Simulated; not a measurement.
InP3

```yaml
crystal:
  lattice:
    - [7.37480, 0.00029, -0.00002]
    - [-3.68715, 6.38819, -0.00462]
    - [-0.00002, -0.00706, 9.74486]
  atoms:
    - { symbol: In, position: [0.00000, 0.00000, 0.27335] }
    - { symbol: In, position: [0.66667, 0.33333, 0.60669] }
    - { symbol: In, position: [0.33333, 0.66667, 0.94002] }
    - { symbol: In, position: [0.66685, 0.33390, 0.05980] }
    - { symbol: In, position: [0.33351, 0.66724, 0.39313] }
    - { symbol: In, position: [0.00018, 0.00057, 0.72647] }
    - { symbol: P, position: [0.51759, 0.48272, 0.27648] }
    - { symbol: P, position: [0.18426, 0.81605, 0.60982] }
    - { symbol: P, position: [0.85092, 0.14938, 0.94315] }
    - { symbol: P, position: [0.51753, 0.03514, 0.27621] }
    - { symbol: P, position: [0.18420, 0.36847, 0.60955] }
    - { symbol: P, position: [0.85087, 0.70180, 0.94288] }
    - { symbol: P, position: [0.96494, 0.48266, 0.27648] }
    - { symbol: P, position: [0.63161, 0.81599, 0.60982] }
    - { symbol: P, position: [0.29828, 0.14932, 0.94315] }
    - { symbol: P, position: [0.14925, 0.85118, 0.05667] }
    - { symbol: P, position: [0.81592, 0.18451, 0.39000] }
    - { symbol: P, position: [0.48258, 0.51784, 0.72334] }
    - { symbol: P, position: [0.70191, 0.85124, 0.05667] }
    - { symbol: P, position: [0.36857, 0.18457, 0.39000] }
    - { symbol: P, position: [0.03524, 0.51791, 0.72333] }
    - { symbol: P, position: [0.14931, 0.29876, 0.05694] }
    - { symbol: P, position: [0.81598, 0.63209, 0.39027] }
    - { symbol: P, position: [0.48264, 0.96542, 0.72360] }
```

Space group R-3m; changed on purpose from its base cell (atom 7 moved 0.30 A; relaxed back).

All numbers below come from DFT LDA, scalar-relativistic, plane waves, PAW.

The density is the valence pseudo-density of a PAW calculation; it isn't the true density close to the nuclei.

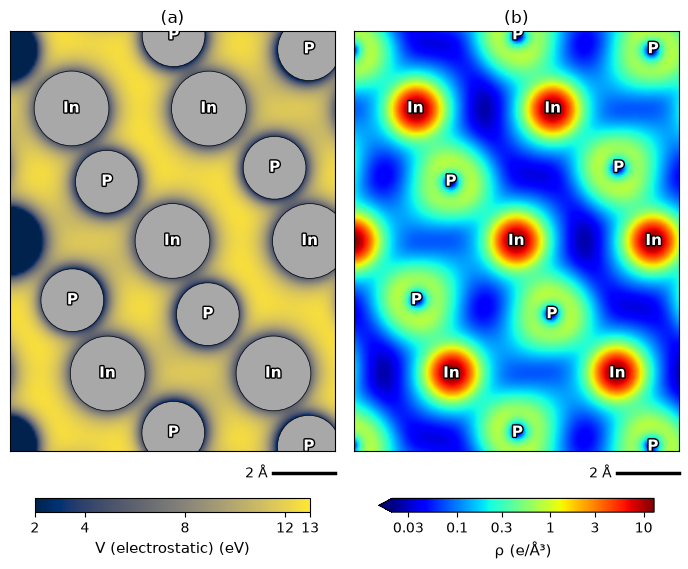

Figure 1. (a) electrostatic potential energy of an electron; (b) valence charge density (pseudo) on the (110) plane of the conventional cell. Grey discs cover the atomic cores in the potential map.

Interpret the plot.

The section cuts through In and P sites.
In–P (2.61 Å): the density is about 0.4 e/Å³ at the midpoint.
In–P (2.84 Å): ρ at the midpoint is about 0.26 e/Å³.
Between the atoms the lowest density in this plane is 0.03 e/Å³.
Outside the cores the potential energy rises away from the atoms and is highest about 2.0 Å from the nearest atoms; its zero is arbitrary.

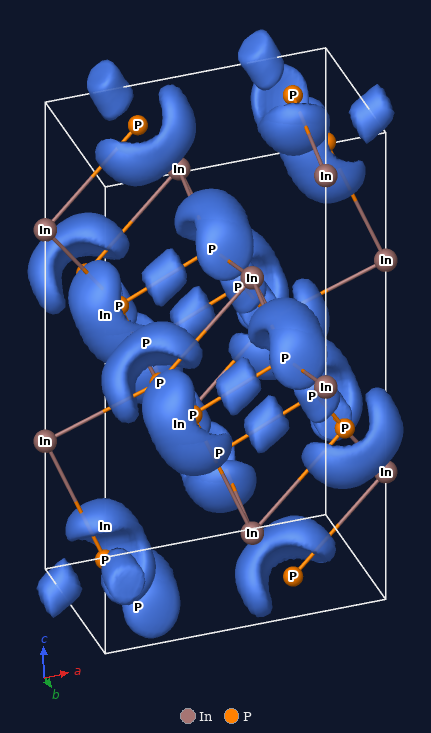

Figure 2. Isosurface of the electron localisation function at 0.8 (blue), seen at an oblique angle. Only the valence region is drawn (cores and ρ < 0.01 e/Å³ removed). Sticks mark near contacts.

Where are the electrons localised?

At this value the surface marks out 18 regions between bonded P–P atoms and 18 regions wrapped around P (the valence shell of each), counted in one cell of 24 atoms. Regions shared between cells count once. Profiles from the grid: P–P (2.20 Å): the ELF peaks at about 0.90 between the atoms. In–P (2.61 Å): the ELF peaks at about 0.90 in the valence shell of P, 0.8 Å from its nucleus, and is about 0.55 at the midpoint.

Does the calculation make it a metal, or give it a gap?

It has no gap at the Fermi level in this calculation.

Timing: the LDA cell relaxation behind this (8 atoms in its input) took 88 s of wall time on 2 threads of AMD EPYC 9R45 (Zen 5), with a peak memory of 0.77 GiB. Launch command: `dft run input.yaml --threads 2 --pin off --max-ram 5120MiB --backend cpu --events-out ev --progress --plain --runs-dir out`. The host was shared, so the time is rough. The program was a development build.
